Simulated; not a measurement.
Take the following structure.

```cif
data_structure
_symmetry_space_group_name_H-M 'P 1'
_symmetry_Int_Tables_number 1
_cell_length_a 4.7495
_cell_length_b 4.7495
_cell_length_c 3.1166
_cell_angle_alpha 90.000
_cell_angle_beta 90.000
_cell_angle_gamma 90.000
_cell_volume 70.30
loop_
_atom_site_label
_atom_site_type_symbol
_atom_site_fract_x
_atom_site_fract_y
_atom_site_fract_z
_atom_site_occupancy
Mg1 Mg 0.00000 0.00000 0.00000 1
Mg2 Mg 0.50000 0.50000 0.50000 1
F1 F 0.30429 0.30429 0.00000 1
F2 F 0.19571 0.80429 0.50000 1
F3 F 0.69571 0.69571 0.00000 1
F4 F 0.80429 0.19571 0.50000 1
```

Say what kind of structure these coordinates give.

Formula: MgF2. The lattice is primitive tetragonal and the space group P4_2/mnm (No. 136). Structure type: rutile. One cell contains 2 Mg, 4 F, 6 atoms in all. Each Mg has six F in a distorted octahedral arrangement at 2.04 Å. F is coordinated by three Mg at 2.04 Å. The bonds build a three-dimensional framework.

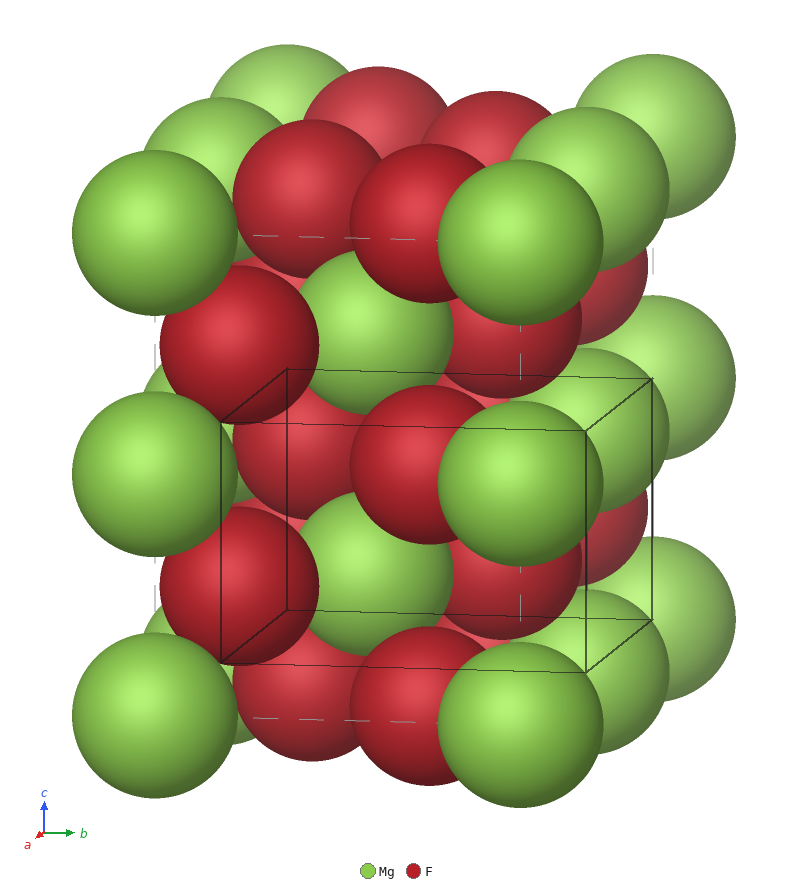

An orthographic space-filling view of the structure, slightly off an axis. 2×1×2 cells are drawn; the solid outline is the conventional unit cell. Colours: magnesium green, fluorine red.

The cell started as a structure based on an entry of the Crystallography Open Database. It was relaxed at fixed volume with the program, DFT PBE, scalar-relativistic, plane waves, PAW.

A run of the PBE fixed-volume relaxation behind this (6 atoms in its input) took 10 s of wall time on one thread of Intel Xeon 6975P-C (Granite Rapids). Command: `dft run input.yaml --threads 1 --pin off --max-ram 2560MiB --backend cpu --events-out ev --progress --plain --runs-dir out`. The host was shared, so the time is rough. The program was a development build.
